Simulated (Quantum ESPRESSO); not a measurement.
**Projected density-of-states run of KI (part 1 of 2)**

The run: projected density-of-states run of KI (2 atoms in the cell). Method and program: Kohn-Sham DFT of a periodic cell, PW91, spin-orbit coupling, PseudoDojo 0.4 FR PBE standard, no spin polarisation (Quantum ESPRESSO 7.5).

The structure derives from an entry of the Crystallography Open Database.

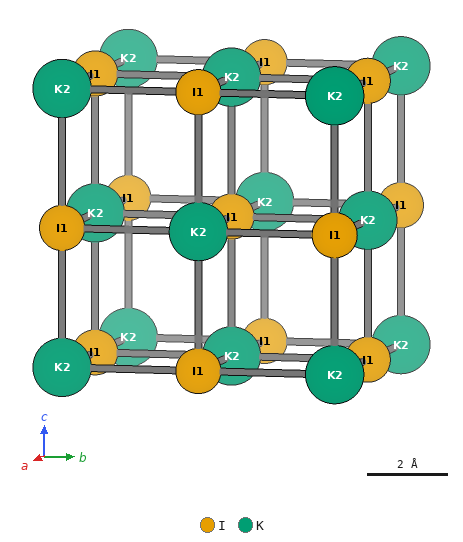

*The input geometry (ball-and-stick view of the cell 4 times as large as that of the calculation, set on its symmetry axes, seen slightly off an axis; atoms are numbered from 1 in the order of the input).*

Near neighbours in the crystal (not all of them lie inside the picture): I has 6 K at 3.53 Å; K has 6 I at 3.53 Å.

### The input
```
&CONTROL
  calculation = 'scf'
  prefix = 'pwscf'
  outdir = './tmp'
  pseudo_dir = './pseudo'
  tprnfor = .true.
  tstress = .true.
  disk_io = 'low'
/
&SYSTEM
  space_group = 225
  A = 7.06555
  nat = 2
  ntyp = 2
  ecutwfc = 74
  nbnd = 28
  input_dft = 'pw91'
  occupations = 'smearing'
  smearing = 'mp'
  degauss = 0.01469973
  noncolin = .true.
  lspinorb = .true.
  tot_charge = -0.1
/
&ELECTRONS
  conv_thr = 4d-10
  electron_maxstep = 120
  mixing_beta = 0.5
/
ATOMIC_SPECIES
I    126.9045 I.upf
K     39.0983 K.upf
ATOMIC_POSITIONS crystal_sg
I      0.5000000000    0.0000000000    0.0000000000
K      0.0000000000    0.0000000000    0.0000000000
K_POINTS automatic
7 7 7 0 0 0
```

### File nscf.in
```
&CONTROL
  calculation = 'nscf'
  prefix = 'pwscf'
  outdir = './tmp'
  pseudo_dir = './pseudo'
  disk_io = 'low'
/
&SYSTEM
  space_group = 225
  A = 7.06555
  nat = 2
  ntyp = 2
  ecutwfc = 74
  nbnd = 28
  input_dft = 'pw91'
  occupations = 'tetrahedra_opt'
  noncolin = .true.
  lspinorb = .true.
  tot_charge = -0.1
/
&ELECTRONS
  conv_thr = 1d-08
  electron_maxstep = 120
  mixing_beta = 0.5
/
ATOMIC_SPECIES
I    126.9045 I.upf
K     39.0983 K.upf
ATOMIC_POSITIONS crystal_sg
I      0.5000000000    0.0000000000    0.0000000000
K      0.0000000000    0.0000000000    0.0000000000
K_POINTS automatic
11 11 11 0 0 0
```

### File projwfc.in
```
&PROJWFC
  prefix = 'pwscf'
  outdir = './tmp'
  filpdos = 'p'
  Emin = -9
  Emax = 16
  DeltaE = 0.05
/
```

Hardware: 1 thread of Arm Neoverse V2, 24 GiB of memory available, shared host.

Launched with:
```bash
OMP_NUM_THREADS=1 pw.x -in pw.in > pw.out
OMP_NUM_THREADS=1 pw.x -in nscf.in > nscf.out
OMP_NUM_THREADS=1 projwfc.x -in projwfc.in > projwfc.out
```

### What the program printed
```
This program is part of the open-source Quantum ESPRESSO suite
     for quantum simulation of materials; please cite
         "P. Giannozzi et al., J. Phys.:Condens. Matter 21 395502 (2009);
         "P. Giannozzi et al., J. Phys.:Condens. Matter 29 465901 (2017);
         "P. Giannozzi et al., J. Chem. Phys. 152 154105 (2020);
          URL
     in publications or presentations arising from this work. More details at

     IMPORTANT: XC functional enforced from input :
     Exchange-correlation= PW91
                           (   1   4   2   2   0   0   0)
     Any further DFT definition will be discarded
     Please, verify this is what you really want

     G-vector sticks info
     --------------------
     sticks:   dense  smooth     PW     G-vecs:    dense   smooth      PW
     Sum        1813    1813    511                51253    51253    7799

     Using Slab Decomposition

     bravais-lattice index     =            2
     lattice parameter (alat)  =      13.3520  a.u.
     unit-cell volume          =     595.0789 (a.u.)^3
     number of atoms/cell      =            2
     number of atomic types    =            2
     number of electrons       =        16.10
     number of Kohn-Sham states=           28
     kinetic-energy cutoff     =      74.0000  Ry
     charge density cutoff     =     296.0000  Ry
     scf convergence threshold =      4.0E-10
     mixing beta               =       0.5000
     number of iterations used =            8  plain     mixing
     Exchange-correlation= PW91
                           (   1   4   2   2   0   0   0)
     Non magnetic calculation with spin-orbit

     celldm(1)=  13.351954  celldm(2)=   0.000000  celldm(3)=   0.000000
     celldm(4)=   0.000000  celldm(5)=   0.000000  celldm(6)=   0.000000

     crystal axes: (cart. coord. in units of alat)
               a(1) = (  -0.500000   0.000000   0.500000 )
               a(2) = (   0.000000   0.500000   0.500000 )
               a(3) = (  -0.500000   0.500000   0.000000 )

     reciprocal axes: (cart. coord. in units 2 pi/alat)
               b(1) = ( -1.000000 -1.000000  1.000000 )
               b(2) = (  1.000000  1.000000  1.000000 )
               b(3) = ( -1.000000  1.000000 -1.000000 )

     PseudoPot. # 1 for I  read from file:
     I.upf
     Pseudo is Norm-conserving + core correction, Zval =  7.0
     Generated using ONCVPSP code by D. R. Hamann
     Using radial grid of 1210 points, 10 beta functions with:
                l(1) =   0
                l(2) =   0
                l(3) =   1
                l(4) =   1
                l(5) =   1
                l(6) =   1
                l(7) =   2
                l(8) =   2
                l(9) =   2
               l(10) =   2

     PseudoPot. # 2 for K  read from file:
     K.upf
     Pseudo is Norm-conserving + core correction, Zval =  9.0
     Generated using ONCVPSP code by D. R. Hamann
     Using radial grid of 2222 points, 10 beta functions with:
                l(1) =   0
                l(2) =   0
                l(3) =   1
                l(4) =   1
                l(5) =   1
                l(6) =   1
                l(7) =   2
                l(8) =   2
                l(9) =   2
               l(10) =   2

     atomic species   valence    mass     pseudopotential
     I                 7.00   126.90450     I ( 1.00)
     K                 9.00    39.09830     K ( 1.00)

     48 Sym. Ops., with inversion, found

   Cartesian axes

     site n.     atom                  positions (alat units)
         1        I      tau(   1) = (  -0.5000000   0.5000000   0.5000000  )
         2        K      tau(   2) = (   0.0000000   0.0000000   0.0000000  )

     number of k points=    20  Methfessel-Paxton smearing, width (Ry)=  0.0147
                       cart. coord. in units 2pi/alat
        k(    1) = (   0.0000000   0.0000000   0.0000000), wk =   0.0029155
        k(    2) = (  -0.1428571   0.1428571  -0.1428571), wk =   0.0233236
        k(    3) = (  -0.2857143   0.2857143  -0.2857143), wk =   0.0233236
        k(    4) = (  -0.4285714   0.4285714  -0.4285714), wk =   0.0233236
        k(    5) = (   0.0000000   0.2857143   0.0000000), wk =   0.0174927
        k(    6) = (  -0.1428571   0.4285714  -0.1428571), wk =   0.0699708
        k(    7) = (  -0.2857143   0.5714286  -0.2857143), wk =   0.0699708
        k(    8) = (   0.5714286  -0.2857143   0.5714286), wk =   0.0699708
        k(    9) = (   0.4285714  -0.1428571   0.4285714), wk =   0.0699708
        k(   10) = (   0.2857143  -0.0000000   0.2857143), wk =   0.0349854
        k(   11) = (   0.0000000   0.5714286   0.0000000), wk =   0.0174927
        k(   12) = (  -0.1428571   0.7142857  -0.1428571), wk =   0.0699708
        k(   13) = (   0.7142857  -0.1428571   0.7142857), wk =   0.0699708
        k(   14) = (   0.5714286   0.0000000   0.5714286), wk =   0.0349854
        k(   15) = (   0.0000000   0.8571429   0.0000000), wk =   0.0174927
        k(   16) = (   0.8571429  -0.0000000   0.8571429), wk =   0.0349854
        k(   17) = (  -0.2857143   0.5714286   0.0000000), wk =   0.0699708
        k(   18) = (   0.5714286  -0.2857143   0.8571429), wk =   0.1399417
        k(   19) = (   0.7142857  -0.1428571   1.0000000), wk =   0.0699708
        k(   20) = (   0.5714286   0.0000000   0.8571429), wk =   0.0699708

     Dense  grid:    51253 G-vectors     FFT dimensions: (  54,  54,  54)

     Initial potential from superposition of free atoms

     starting charge      15.9807, renormalised to      16.1000
     Starting wfcs are   18 randomized atomic wfcs +   10 random wfcs

     Self-consistent Calculation

     iteration #  1     ecut=    74.00 Ry     beta= 0.50
     Davidson diagonalization with overlap
     ethr =  1.00E-02,  avg # of iterations =  8.2

     Threshold (ethr) on eigenvalues was too large:
     Diagonalizing with lowered threshold

     Davidson diagonalization with overlap
     ethr =  1.64E-04,  avg # of iterations =  7.2

     total energy              =     -86.26570621 Ry
     estimated scf accuracy    <       0.02514588 Ry

     iteration #  2     ecut=    74.00 Ry     beta= 0.50
     Davidson diagonalization with overlap
     ethr =  1.56E-04,  avg # of iterations =  3.6

     total energy              =     -86.27028547 Ry
     estimated scf accuracy    <       0.00132890 Ry

     iteration #  3     ecut=    74.00 Ry     beta= 0.50
     Davidson diagonalization with overlap
     c_bands:  1 eigenvalues not converged
     ethr =  8.25E-06,  avg # of iterations =  8.6

     total energy              =     -86.27052912 Ry
     estimated scf accuracy    <       0.00029291 Ry

     iteration #  4     ecut=    74.00 Ry     beta= 0.50
     Davidson diagonalization with overlap
     ethr =  1.82E-06,  avg # of iterations =  4.7

     total energy              =     -86.27056273 Ry
     estimated scf accuracy    <       0.00000762 Ry

     iteration #  5     ecut=    74.00 Ry     beta= 0.50
     Davidson diagonalization with overlap
     ethr =  4.73E-08,  avg # of iterations =  2.8

     total energy              =     -86.27056566 Ry
     estimated scf accuracy    <       0.00000043 Ry

     iteration #  6     ecut=    74.00 Ry     beta= 0.50
     Davidson diagonalization with overlap
     ethr =  2.69E-09,  avg # of iterations =  3.7

     total energy              =     -86.27056592 Ry
     estimated scf accuracy    <       0.00000002 Ry

     iteration #  7     ecut=    74.00 Ry     beta= 0.50
     Davidson diagonalization with overlap
     ethr =  1.21E-10,  avg # of iterations =  3.4

     total energy              =     -86.27056593 Ry
     estimated scf accuracy    <          7.2E-10 Ry

     iteration #  8     ecut=    74.00 Ry     beta= 0.50
     Davidson diagonalization with overlap
     ethr =  4.45E-12,  avg # of iterations =  4.0

     End of self-consistent calculation

          k = 0.0000 0.0000 0.0000 (  6375 PWs)   bands (ev):

   -27.1769 -27.1769 -10.8484 -10.8484 -10.5826 -10.5826 -10.5826 -10.5826
    -9.1819  -9.1819   0.6032   0.6032   1.6258   1.6258   1.6258   1.6258
     5.1785   5.1785   7.7537   7.7537   7.7537   7.7537   7.7695   7.7695
     8.5027   8.5027   8.5027   8.5027

          k =-0.1429 0.1429-0.1429 (  6372 PWs)   bands (ev):

   -27.1765 -27.1765 -10.8586 -10.8586 -10.6044 -10.6044 -10.5832 -10.5832
    -9.1263  -9.1263   0.4629   0.4629   1.3688   1.3688   1.5499   1.5499
     5.6669   5.6669   7.6663   7.6663   7.9740   7.9740   7.9837   7.9837
     8.7284   8.7284   8.7441   8.7441

          k =-0.2857 0.2857-0.2857 (  6414 PWs)   bands (ev):

   -27.1757 -27.1757 -10.8850 -10.8850 -10.6431 -10.6431 -10.5843 -10.5843
    -9.0065  -9.0065   0.1105   0.1105   1.0049   1.0049   1.3911   1.3911
     6.4264   6.4264   7.9683   7.9683   8.5284   8.5284   8.5405   8.5406
     9.3681   9.3681   9.4193   9.4193

          k =-0.4286 0.4286-0.4286 (  6387 PWs)   bands (ev):

   -27.1750 -27.1750 -10.9093 -10.9093 -10.6658 -10.6658 -10.5853 -10.5853
    -8.9142  -8.9142  -0.1822  -0.1822   0.8197   0.8197   1.2737   1.2737
     6.7000   6.7000   8.7903   8.7904   9.2191   9.2191   9.2329   9.2329
     9.9623   9.9623  10.0131  10.0131

          k = 0.0000 0.2857 0.0000 (  6390 PWs)   bands (ev):

   -27.1764 -27.1764 -10.8602 -10.8602 -10.6056 -10.6056 -10.5861 -10.5861
    -9.1164  -9.1164   0.4275   0.4275   1.3190   1.3190   1.5326   1.5326
     5.7866   5.7866   7.2904   7.2904   8.2300   8.2300   8.2630   8.2630
     8.6403   8.6403   8.9402   8.9402

          k =-0.1429 0.4286-0.1429 (  6389 PWs)   bands (ev):

   -27.1757 -27.1757 -10.8764 -10.8764 -10.6318 -10.6318 -10.5881 -10.5881
    -9.0368  -9.0368   0.1876   0.1876   1.0533   1.0533   1.3950   1.3950
     6.4649   6.4649   7.1945   7.1945   8.7215   8.7215   8.7530   8.7530
     9.1271   9.1271   9.4101   9.4101

          k =-0.2857 0.5714-0.2857 (  6382 PWs)   bands (ev):

   -27.1749 -27.1749 -10.8969 -10.8969 -10.6558 -10.6558 -10.5897 -10.5897
    -8.9501  -8.9501  -0.0706  -0.0706   0.8339   0.8339   1.2441   1.2441
     6.8427   6.8427   8.0028   8.0028   8.9726   8.9726   9.2588   9.2588
     9.6930   9.6930   9.9876   9.9876

          k = 0.5714-0.2857 0.5714 (  6390 PWs)   bands (ev):

   -27.1747 -27.1747 -10.9046 -10.9046 -10.6632 -10.6632 -10.5904 -10.5904
    -8.9195  -8.9195  -0.1541  -0.1541   0.7683   0.7683   1.1925   1.1925
     6.9985   6.9985   8.4600   8.4600   8.9849   8.9849   9.4573   9.4573
     9.8731   9.8731  10.1312  10.1313
```

The Quantum ESPRESSO run behind this (2 atoms in its input) needed 9.4 min on one thread of Arm Neoverse V2. The machine was shared with other jobs.
